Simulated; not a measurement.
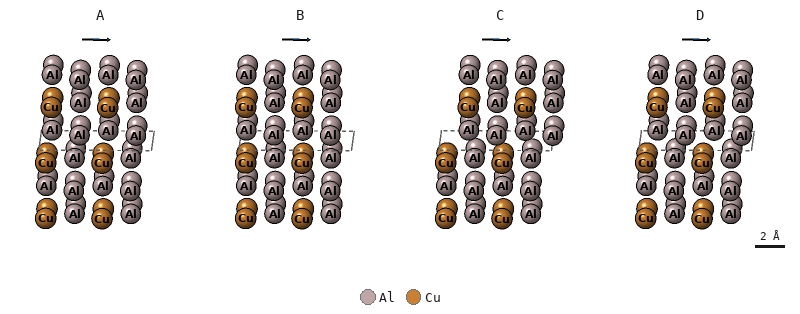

Crystalline Al₃Cu (Pm-3m): the crystal above a cut along the (1 0 0) plane of the conventional cell (between a plane of Al/Cu below and one of Al above, 1.95 Å apart) is slid rigidly by fractions of an in-plane lattice vector 3.89 Å long (a generalised stacking fault). One cut stands in each cell, which starts 11.7 Å high; nothing is relaxed, and the dashed outline marks the cut, the arrow on top the direction of slip. Style: spheres-only. Shown: the layers on both sides of the cut, from the side, nearly along the cut plane.

The calculation used an electronic-structure code, DFT PBEsol, scalar-relativistic, plane waves, PAW. Set-up: plane-wave cutoff 420 eV; k-point mesh 12 × 12 × 4; occupations gaussian; smearing width 0.15 eV; no spin polarisation. Energies (free energies at the smearing named) are counted from the relaxed crystal.

### Rank the frames from lowest to highest energy.

Lowest first: B (the slip 0.00, 0 mJ/m²), A (the slip 0.10, 158 mJ/m²), D (the slip 0.20, 740 mJ/m²), C (the slip 0.40, 3230 mJ/m²). Over the whole scan: the curve starts and ends at zero, since a full lattice vector restores the crystal. Its highest computed point is 3230 mJ/m² at slip 0.40 and 0.60. The points are too sparse to place its extrema closely. Relaxation across the fault would lower the values.

Timing: 4 of the runs behind this (PBEsol single point; inputs of 12 atoms) took 34 to 89 s of wall time each, on 2 threads of Arm Neoverse V2. Launch command: `dft run input.yaml --threads 2 --pin off --max-ram 5120MiB --backend cpu --events-out ev --progress --plain --runs-dir out`. The hosts were shared with other jobs. The program was a development build.
